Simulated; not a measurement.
## Ba₂Ti₆O₁₃: geometry relaxation (part 1 of 3)

- system: Ba₂Ti₆O₁₃ (21 atoms in the cell)
- method: DFT PBEsol, scalar-relativistic, plane waves, PAW, no spin polarisation

The structure derives from a Materials Project entry.

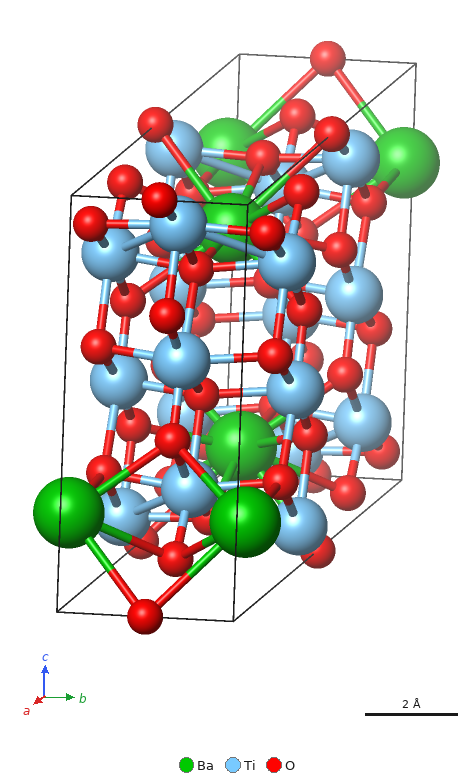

**Figure 1.** The input geometry (ball-and-stick view of the cell 2 times as large as that of the calculation, set on its symmetry axes, seen slightly off an axis). An atom can appear more than once, as a periodic image.

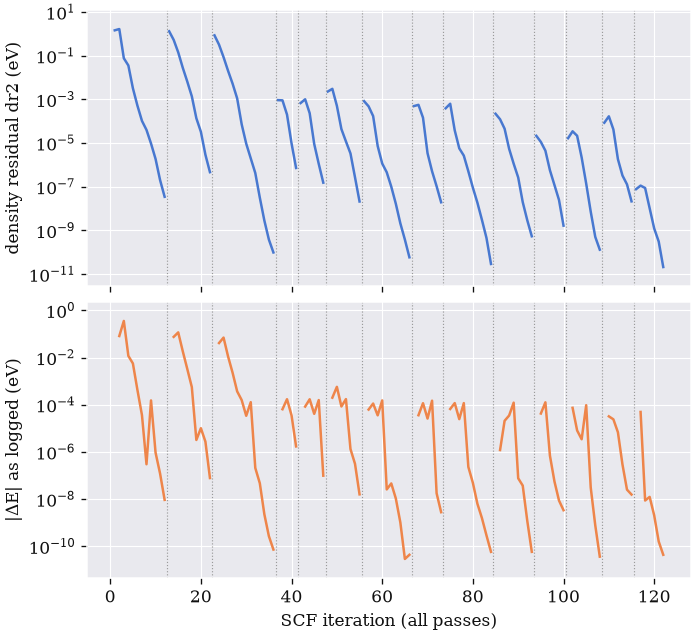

**Figure 2.** Convergence of the self-consistent field: density residual dr2 and size of the energy change against the SCF iteration. The dotted lines part the SCF passes of the relaxation: geometry steps, rejected trials and re-solves on a re-selected basis. The 14 passes take 5 to 14 iterations each, 122 in all.

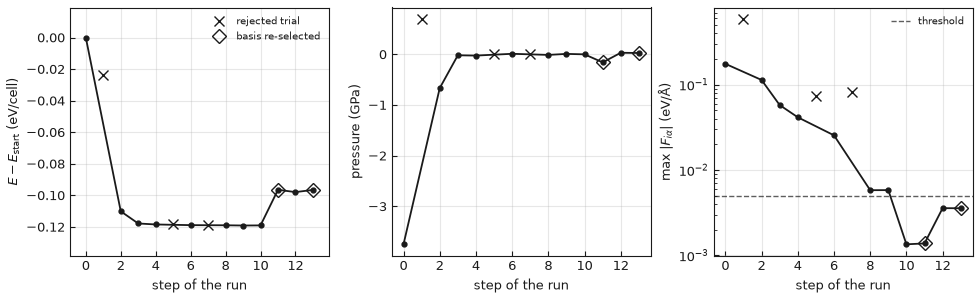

**Figure 3.** Progress of the relaxation, step by step (the first geometry is step 0 here and step 1 in the log).

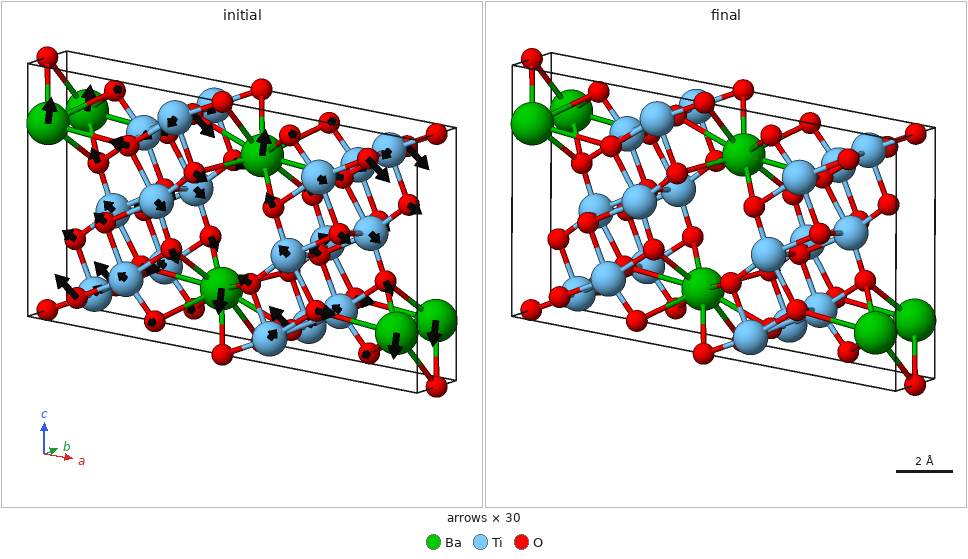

**Figure 4.** Before (left) and after (right) the relaxation, at one scale (ball-and-stick view of the cell 2 times as large as that of the calculation, set on its symmetry axes, seen slightly off an axis). The black arrows give the displacements (without the part carried along by the change of the cell), magnified 30 times. The energy falls by 97.9 meV per cell of the calculation in 11 geometry steps. Largest force component: 0.18 eV/Å at the start, 0.0036 eV/Å at the end. Pressure: −3.75 GPa at the start and 0.03 GPa at the end. The line search rejected the trial steps at points 1, 5, 7 (counted from 0) and went back. 1 further SCF at an unchanged geometry re-selected the plane-wave basis for the new cell. The largest moves relative to the cell, 0.040 Å, are those of O17 and O18. By element the largest moves are O 0.040 Å, Ba 0.033 Å, Ti 0.017 Å. The drawn cell changes as follows: a 15.040 → 14.825 Å (−1.4 %), b 3.964 → 3.935 Å (−0.7 %), c 9.106 → 9.050 Å (−0.6 %), β 98.1° → 97.8°; the volume changes by −2.7 %. Among the contacts that change: Ba1–O17 2.996 → 2.903 Å, Ba1–O19 3.152 → 3.084 Å, Ba1–O9 3.005 → 2.959 Å, Ti5–Ti7 2.903 → 2.862 Å. The space group stays C2/m (No. 12). The energy change given includes the shifts at the re-selections in mid-walk, which come without any move. A last SCF at the same geometry on a re-selected plane-wave basis shifts the energy by +1.4 meV per cell of the calculation. (Atoms are counted from 1 in the order of the input.)

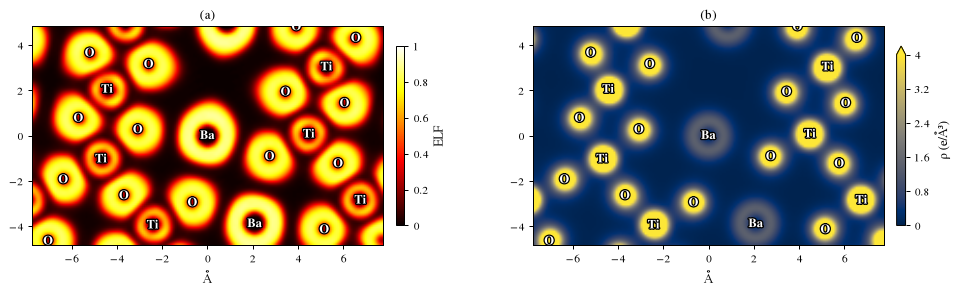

**Figure 5.** (a) ELF; (b) valence pseudo-density on the (010) plane of the conventional cell. Ti–O (1.79 Å): the density is about 1.1 e/Å³ at the midpoint; the ELF is about 0.30 at the midpoint; no shared pair; the contact is polar. Ti–O (1.90 Å): ρ is about 0.8 e/Å³ halfway; the ELF is about 0.20 at the midpoint (no shared pair; the contact is polar). Ti–O (2.01 Å): the density is about 0.63 e/Å³ at the midpoint; the ELF is about 0.20 at the midpoint (a polar contact without a shared pair, in a metal). Ti–O (2.07 Å): ρ at the midpoint is about 0.54 e/Å³; the ELF is about 0.15 at the midpoint (a polar contact without a shared pair, in a metal). Away from the nuclei the density in this plane falls to 0.003 e/Å³ at its lowest. The strong features right at Ba and Ti lie inside the PAW spheres (semicore, d or f shells) and say nothing about bonding. The plotted fields are those of the smooth pseudo-waves, so they aren't physical inside the PAW spheres.

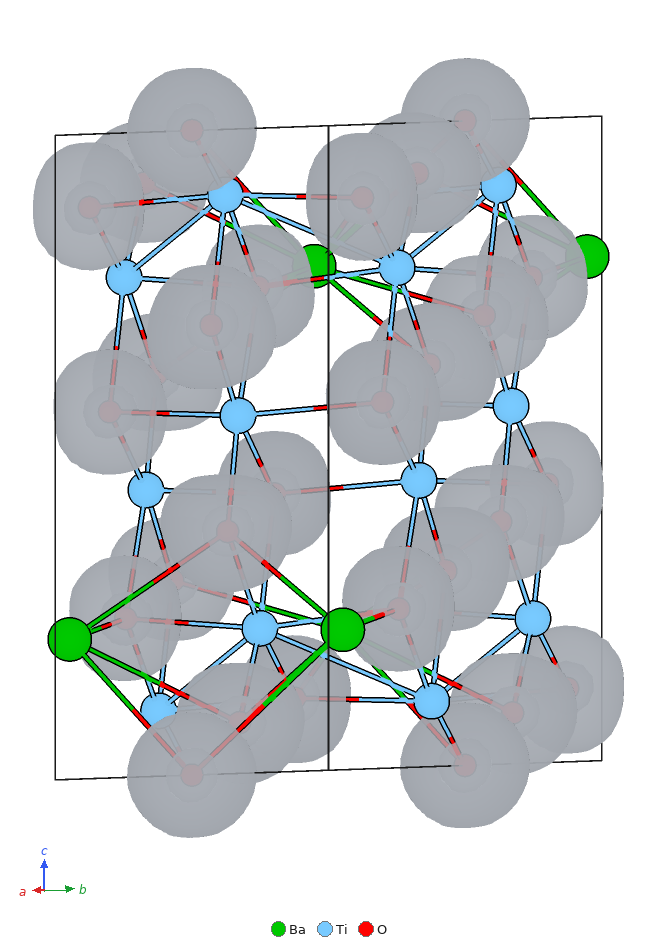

**Figure 6.** Isosurface of the electron localisation function at 0.7 (grey), seen along [110]. Core shells and regions of very low density are left out. Sticks mark near contacts. The outline is the cell set on symmetry axes. Along the contacts the grid gives the following. Ti–O (1.79 Å): the ELF is about 0.30 at the midpoint; no shared pair; the contact is polar. Ba–O (2.72 Å): the ELF is about 0.15 at the midpoint (no shared pair; the contact is polar).

The input that produced these results follows, with the program's output.

### The input
```yaml
crystal:
  lattice:
    - [7.5197558518, -1.98181239, 0.0]
    - [7.5197558518, 1.98181239, 0.0]
    - [-1.284827289, 0.0, 9.015322543]
  atoms:
    - { symbol: Ba, position: [0.94781518, 0.94781518, 0.22079293] }
    - { symbol: Ba, position: [0.05218482, 0.05218482, 0.77920707] }
    - { symbol: Ti, position: [0.3305952, 0.3305952, 0.55628894] }
    - { symbol: Ti, position: [0.6694048, 0.6694048, 0.44371106] }
    - { symbol: Ti, position: [0.74783395, 0.74783395, 0.77660073] }
    - { symbol: Ti, position: [0.25216605, 0.25216605, 0.22339927] }
    - { symbol: Ti, position: [0.37849791, 0.37849791, 0.89992681] }
    - { symbol: Ti, position: [0.62150209, 0.62150209, 0.10007319] }
    - { symbol: O, position: [0.5, 0.5, 0.0] }
    - { symbol: O, position: [0.57148603, 0.57148603, 0.30204083] }
    - { symbol: O, position: [0.42851397, 0.42851397, 0.69795917] }
    - { symbol: O, position: [0.63113819, 0.63113819, 0.6221052] }
    - { symbol: O, position: [0.36886181, 0.36886181, 0.3778948] }
    - { symbol: O, position: [0.67358943, 0.67358943, 0.92042886] }
    - { symbol: O, position: [0.32641057, 0.32641057, 0.07957114] }
    - { symbol: O, position: [0.80082294, 0.80082294, 0.56927678] }
    - { symbol: O, position: [0.12648046, 0.12648046, 0.11108848] }
    - { symbol: O, position: [0.87351954, 0.87351954, 0.88891152] }
    - { symbol: O, position: [0.74096621, 0.74096621, 0.24649205] }
    - { symbol: O, position: [0.25903379, 0.25903379, 0.75350795] }
    - { symbol: O, position: [0.19917706, 0.19917706, 0.43072322] }
basis:
  ecutwfc: 420
kpoints:
  mp_grid: { grid: [10, 10, 4] }
hamiltonian:
  xc: pbesol
scf:
  occupations: { method: gaussian, width: 0.1 }
output:
  forces: true
  stress: true
  eigenvalues: true
  write_density: true
  write_potential: true
  elf: true
  volumetric_format: npy
relax:
  adjacent_minimum: "off"
  f_tol: 0.005
  max_steps: 80
  cell: { stress_tol: 0.05 }
```

Launched with:
```bash
dft run input.yaml --threads 4 --pin off --max-ram 10240MiB --backend cpu --events-out ev --progress --plain --runs-dir out
```

### The program's output
```
Engine: dft, x86_64-unknown-linux-gnu
Pseudopotentials: kind: paw
Pseudopotential: Ba, paw, valence charge 10, recommended cutoff 420 eV (normal), Ba.paw
Pseudopotential: Ti, paw, valence charge 12, recommended cutoff 420 eV (normal), Ti.paw
Pseudopotential: O, paw, valence charge 6, recommended cutoff 420 eV (normal), O.paw
Functional definition: PBEsol
  exchange = pbesol_x
  correlation = pbesol_c
Crystal: 21 atoms, lattice volume = 268.706 Å³
Basis set: ecut = 420 eV, 5243 PW (Γ), exchange–correlation on 108×108×128 points (8 copies of the dense FFT grid, shifted against one another)
Bands: 106, of which v1, the nominal top of the filled ones, is band 85 counted from 1 (84 counted from 0)
Symmetry: 4 space group operations
Space group: C2/m (ITA 12), of the structure as read, at distance tolerance 6.5e-5 Å
k-points: 117 of 400
Non-local potential: Ba, projectors of the file, l = 0: 3, l = 1: 2, l = 2: 2, l = 3: 2
Non-local potential: Ti, projectors of the file, l = 0: 3, l = 1: 2, l = 2: 3, l = 3: 1
Non-local potential: O, projectors of the file, l = 0: 2, l = 1: 2, l = 2: 1
PAW form: soft (Blöchl's): semilocal exchange-correlation on the pseudo side does not see the compensation charge
PAW frozen core: Ba, regenerated for the run's functional, and the local potential with it (the file was generated under x = pbe(κ = 0.804, μ = 0.2195149727645171), c = pbe(β = 0.06672455060314922))
PAW frozen core: Ti, regenerated for the run's functional, and the local potential with it (the file was generated under x = pbe(κ = 0.804, μ = 0.2195149727645171), c = pbe(β = 0.06672455060314922))
PAW frozen core: O, regenerated for the run's functional, and the local potential with it (the file was generated under x = pbe(κ = 0.804, μ = 0.2195149727645171), c = pbe(β = 0.06672455060314922))
PAW one-centre angular grid: Ba, 194 points (default); XC on 64 Gauss nodes
PAW one-centre angular grid: Ti, 590 points (default); XC on 64 Gauss nodes
PAW one-centre angular grid: O, 110 points (default); XC on 64 Gauss nodes
Initial density: superposition of atomic densities (neutral atoms: chi_scale 0, normalization atom), corrected by the library's trained network
Initial wavefunctions: pseudopotential atomic-orbital guess
Functional: x = pbesol(κ = 0.804, μ = 0.12345679012345678), c = pbesol(β = 0.046)
SCF iter   1: F=—  HF=-33893.223764 eV  |F-HF|=—  |Δ(HF+E_count)|=         —  Δρ=2.10e-2  dr2=1.45e0  ethr=1.77e-3  ⟨swp⟩=6.4  Hψ=51745  notcnv=0
preconditioner: auto → LDOS  [metal: Δε(μ)=0.001 eV  Ē_g=10.273 eV  σ=0.100 eV  W_gap=0.00  n_scr=68 (ndim 8)  ℏωp=24.6 eV  f_vac=0.066  D(μ)=6.59/eV (n_scr^D=44)  β→1.0]
SCF iter   2: F=—  HF=-33893.304986 eV  |F-HF|=—  |Δ(HF+E_count)|=   8.12e-2  Δρ=2.74e-2  dr2=1.66e0  ethr=8.55e-4  ⟨swp⟩=2.4  Hψ=22387  notcnv=0  defer=1487
SCF iter   3: F=—  HF=-33892.951327 eV  |F-HF|=—  |Δ(HF+E_count)|=   3.54e-1  Δρ=5.73e-3  dr2=7.64e-2  ethr=8.55e-4  ⟨swp⟩=2.1  Hψ=19694  notcnv=0  defer=1440
SCF iter   4: F=—  HF=-33892.939647 eV  |F-HF|=—  |Δ(HF+E_count)|=   1.17e-2  Δρ=3.24e-3  dr2=3.57e-2  ethr=4.49e-5  ⟨swp⟩=2.0  Hψ=18502  notcnv=0  defer=1436
SCF iter   5: F=—  HF=-33892.934052 eV  |F-HF|=—  |Δ(HF+E_count)|=   5.60e-3  Δρ=1.11e-3  dr2=3.23e-3  ethr=2.10e-5  ⟨swp⟩=2.0  Hψ=17141  notcnv=0  defer=1425
SCF iter   6: F=—  HF=-33892.933631 eV  |F-HF|=—  |Δ(HF+E_count)|=   4.22e-4  Δρ=4.20e-4  dr2=5.17e-4  ethr=1.90e-6  ⟨swp⟩=2.0  Hψ=21935  notcnv=0  defer=1363
SCF iter   7: F=—  HF=-33892.933594 eV  |F-HF|=—  |Δ(HF+E_count)|=   3.62e-5  Δρ=1.69e-4  dr2=1.04e-4  ethr=3.04e-7  ⟨swp⟩=2.0  Hψ=16412  notcnv=0  defer=1363
SCF iter   8: F=—  HF=-33892.933595 eV  |F-HF|=—  |Δ(HF+E_count)|=   3.00e-7  Δρ=9.19e-5  dr2=4.00e-5  ethr=6.14e-8  ⟨swp⟩=2.0  Hψ=14149  notcnv=0  defer=1363
SCF iter   9: F=—  HF=-33892.933747 eV  |F-HF|=—  |Δ(HF+E_count)|=   1.52e-4  Δρ=4.75e-5  dr2=9.54e-6  ethr=2.35e-8  ⟨swp⟩=2.1  Hψ=14414  notcnv=0  defer=1364
SCF iter  10: F=—  HF=-33892.933746 eV  |F-HF|=—  |Δ(HF+E_count)|=   9.33e-7  Δρ=2.14e-5  dr2=1.88e-6  ethr=5.61e-9  ⟨swp⟩=2.0  Hψ=16753  notcnv=0  defer=1364
SCF iter  11: F=—  HF=-33892.933746 eV  |F-HF|=—  |Δ(HF+E_count)|=   1.20e-7  Δρ=8.42e-6  dr2=2.02e-7  ethr=1.10e-9  ⟨swp⟩=2.0  Hψ=18581  notcnv=0  defer=1364
SCF iter  12: F=-33892.933746 eV  HF=-33892.933746 eV  |F-HF|=2.10e-8  |Δ(HF+E_count)|=   9.29e-9  Δρ=3.62e-6  dr2=3.48e-8  ethr=5.88e-11  ⟨swp⟩=15.6  Hψ=99718  notcnv=0
SCF 1 converged in 12 iterations: F = -33892.933746 eV  dr2 = 3.48e-8
  greatest PAW one-centre occupation: 0.999 electrons in one spin orbital (limit 2), on the Ti atom at site 3 (counted from 0), in its partial waves of l = 0
relax step   1: F+E_penalty+E_count = -33892.93374578 eV  Δ(F+E_penalty+E_count) = +0.000e0 eV  max|allowed force component| = 1.759e-1 eV/Å  Δτ_max = 0.0000 Å  P = -3.749 GPa  Ω = 268.706 Å³  (12 SCF iters, dr2 threshold 1.00e-7 eV, accepted)
Crystal: 21 atoms, lattice volume = 259.432 Å³
Basis set: ecut = 420 eV, 5097 PW (Γ), exchange–correlation on 108×108×128 points (8 copies of the dense FFT grid, shifted against one another)
Initial density: handed on by an earlier stage of this run
Initial wavefunctions: those handed on with the density
iter 1 solved again at ethr=7.66e-4 eV; its pass at ethr=3.10e-3 eV (dr2=1.30e0 eV) is discarded
SCF iter   1: F=—  HF=-33893.170921 eV  |F-HF|=—  |Δ(HF+E_count)|=         —  Δρ=1.19e-2  dr2=1.31e0  ethr=7.66e-4  ⟨swp⟩=1.1  Hψ=76567  notcnv=0
preconditioner: auto → LDOS  [metal: Δε(μ)=0.001 eV  Ē_g=10.549 eV  σ=0.100 eV  W_gap=0.00  n_scr=68 (ndim 8)  ℏωp=25.0 eV  f_vac=0.060  D(μ)=6.02/eV (n_scr^D=32)  β→1.0]
SCF iter   2: F=—  HF=-33893.096002 eV  |F-HF|=—  |Δ(HF+E_count)|=   7.49e-2  Δρ=1.19e-2  dr2=5.28e-1  ethr=7.66e-4  ⟨swp⟩=3.6  Hψ=28916  notcnv=0  defer=230
SCF iter   3: F=—  HF=-33892.980110 eV  |F-HF|=—  |Δ(HF+E_count)|=   1.16e-1  Δρ=6.45e-3  dr2=1.42e-1  ethr=3.11e-4  ⟨swp⟩=2.2  Hψ=19481  notcnv=0  defer=901
SCF iter   4: F=—  HF=-33892.961579 eV  |F-HF|=—  |Δ(HF+E_count)|=   1.85e-2  Δρ=2.46e-3  dr2=2.81e-2  ethr=8.32e-5  ⟨swp⟩=2.0  Hψ=18680  notcnv=0  defer=1316
SCF iter   5: F=—  HF=-33892.958324 eV  |F-HF|=—  |Δ(HF+E_count)|=   3.26e-3  Δρ=1.23e-3  dr2=6.51e-3  ethr=1.65e-5  ⟨swp⟩=2.0  Hψ=20723  notcnv=0  defer=1442
SCF iter   6: F=—  HF=-33892.957766 eV  |F-HF|=—  |Δ(HF+E_count)|=   5.58e-4  Δρ=6.14e-4  dr2=1.38e-3  ethr=3.83e-6  ⟨swp⟩=2.0  Hψ=17251  notcnv=0  defer=1442
SCF iter   7: F=—  HF=-33892.957769 eV  |F-HF|=—  |Δ(HF+E_count)|=   3.21e-6  Δρ=2.25e-4  dr2=1.37e-4  ethr=8.13e-7  ⟨swp⟩=2.0  Hψ=15872  notcnv=0  defer=1408
SCF iter   8: F=—  HF=-33892.957759 eV  |F-HF|=—  |Δ(HF+E_count)|=   1.01e-5  Δρ=1.10e-4  dr2=3.29e-5  ethr=8.08e-8  ⟨swp⟩=2.0  Hψ=19847  notcnv=0  defer=1408
SCF iter   9: F=—  HF=-33892.957757 eV  |F-HF|=—  |Δ(HF+E_count)|=   2.72e-6  Δρ=3.54e-5  dr2=2.92e-6  ethr=1.94e-8  ⟨swp⟩=2.0  Hψ=18386  notcnv=0  defer=1408
SCF iter  10: F=-33892.957756 eV  HF=-33892.957757 eV  |F-HF|=2.90e-7  |Δ(HF+E_count)|=   7.82e-8  Δρ=1.44e-5  dr2=4.66e-7  ethr=1.24e-9  ⟨swp⟩=19.0  Hψ=120235  notcnv=0
SCF 2 converged in 10 iterations: F = -33892.957756 eV  dr2 = 4.66e-7
[... from here on the iterations of each SCF are left out, up to the last one ...]
  Residual-converged pass: ⟨swp⟩=1.0  Hψ=12873  notcnv=0  max |occ|·‖R‖ = 7.1e-9 eV (tolerance 1.0e-8 eV)  dr2=4.66e-7  dr2_onsite=3.82e-8  max |Δocc| = 8.7e-11
relax step   2: F+E_penalty+E_count = -33892.95775628 eV  Δ(F+E_penalty+E_count) = -2.401e-2 eV  max|allowed force component| = 5.926e-1 eV/Å  Δτ_max = 0.1472 Å  P = +0.702 GPa  Ω = 259.432 Å³  energy of the carried Pulay correction = +3.578e-2 eV  (10 SCF iters, dr2 threshold 2.10e-6 eV, rejected (line search))
Crystal: 21 atoms, lattice volume = 262.618 Å³
Basis set: ecut = 420 eV, 5145 PW (Γ), exchange–correlation on 108×108×128 points (8 copies of the dense FFT grid, shifted against one another)
preconditioner: auto → LDOS  [metal: Δε(μ)=0.006 eV  Ē_g=10.475 eV  σ=0.100 eV  W_gap=0.03  n_scr=68 (ndim 8)  ℏωp=24.9 eV  f_vac=0.062  D(μ)=6.66/eV (n_scr^D=48)  β→1.0]
SCF 3 converged in 14 iterations: F = -33893.043867 eV  dr2 = 9.84e-11
relax step   3: F+E_penalty+E_count = -33893.04386691 eV  Δ(F+E_penalty+E_count) = -1.101e-1 eV  max|allowed force component| = 1.138e-1 eV/Å  Δτ_max = 0.0365 Å  P = -0.666 GPa  Ω = 262.618 Å³  energy of the carried Pulay correction = +2.335e-2 eV  (14 SCF iters, accepted)
```

Timing: the PBEsol cell relaxation behind this (21 atoms in its input) took 31 min on 4 threads of Intel Xeon at 2.5 GHz (Skylake/Cascade Lake), with a peak memory of 2.7 GiB. The host was shared with other jobs. The program was a development build.
